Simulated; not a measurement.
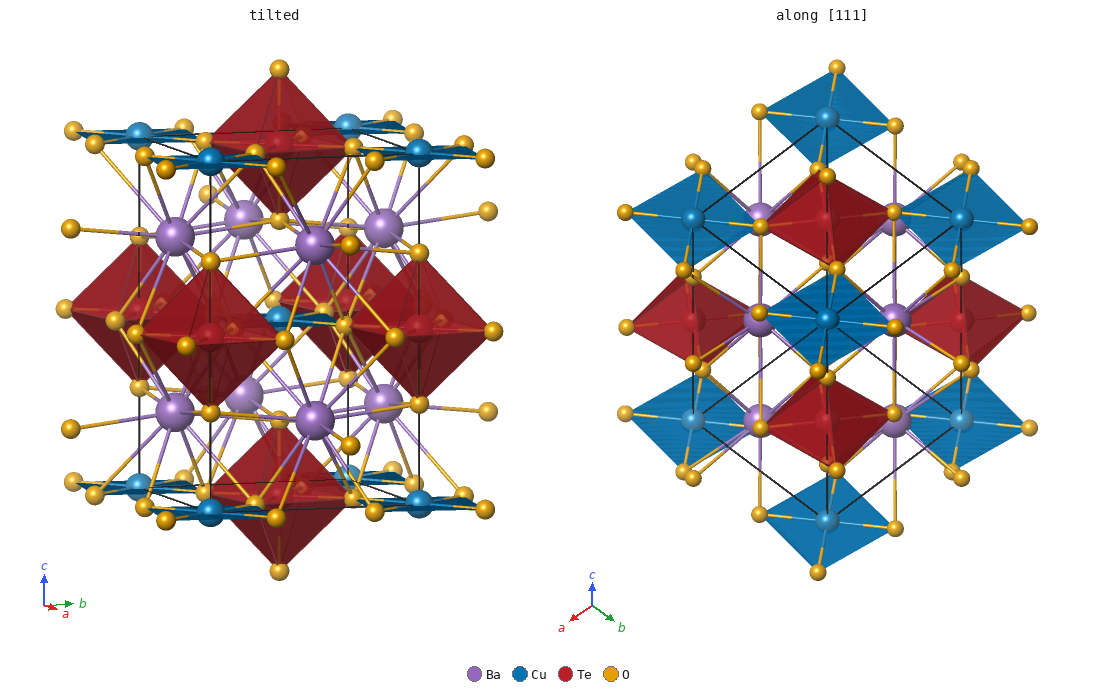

The figure gives a polyhedral picture of the atoms, viewed slightly off an axis and along [111]. The lines enclose the conventional unit cell; boundary atoms appear with their images. Some atoms of the next cells are drawn as well.

Describe the arrangement of the atoms.

- Composition: Ba$_{2}$CuTeO$_{6}$.
- The atoms follow space group I4/m (No. 87); the Bravais lattice is body-centred tetragonal.
- It has 20 atoms to the cell (4 Ba, 2 Cu, 2 Te, 12 O).
- Coordination numbers (contacts within bonding distance): Ba 12, Cu 4, Te 6 and O 5 to 6 (mean 5.7).

Starting structure: a structure as deposited in the Crystallography Open Database. Earlier steps of the study may have refined or changed the cell and positions. The program was used for an electronic-structure calculation on it.

Timing: the run behind this (10 atoms in its input, 2 SCF iterations) took 7 min of wall time on 2 threads of Arm Neoverse V1, with a peak memory of 5.2 GiB. The host was shared, so the time is rough. The program was a development build.
